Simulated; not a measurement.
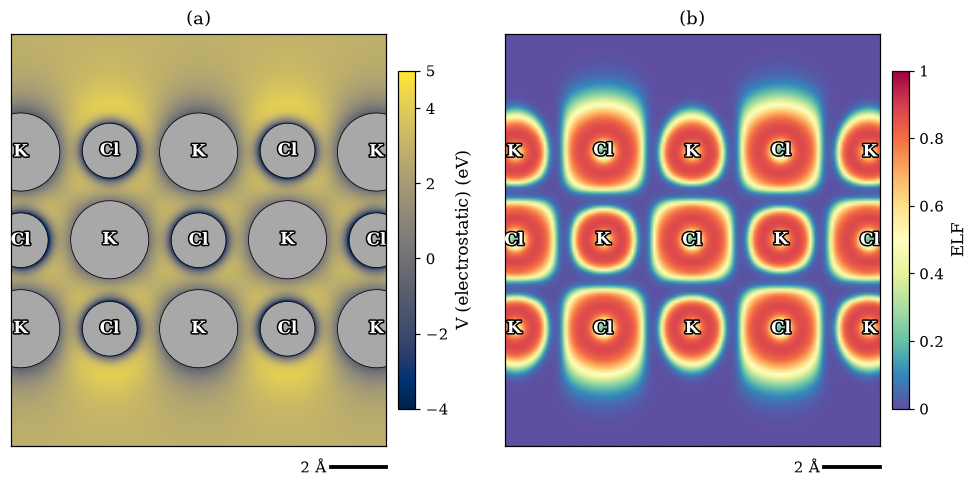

Figure 1: KCl (slab). (a) electrostatic potential (local pseudopotential plus Hartree) felt by an electron; (b) electron localisation function on the (110) plane of the calculation cell, a cut from vacuum to vacuum. Grey discs cover the atomic cores in the potential map.

The calculation used DFT PBE, scalar-relativistic, plane waves, PAW.

Core electrons are frozen (PAW), and the valence fields are smoothed inside the atomic spheres.

Q: Interpret the plot.

A: The plane passes through K and Cl nuclei. K–Cl (3.19 Å): the ELF is about 0.10 at the midpoint: a closed-shell, largely ionic contact. The features right at K lie inside the PAW spheres, where the map follows smoothed inner orbitals and isn't to be read closely.

Q: Does the calculation make it a metal, or give it a gap?

A: It is gapped, with a Kohn–Sham gap of 4.9 eV at the computed k-points, an upper bound to the gap of this method.

The PBE relaxation behind this (24 atoms in its input) took 9 s of wall time on 4 threads of AMD EPYC 9R45 (Zen 5), with a peak memory of 3.2 GiB. The host was shared, so the time is rough. The program was a development build.
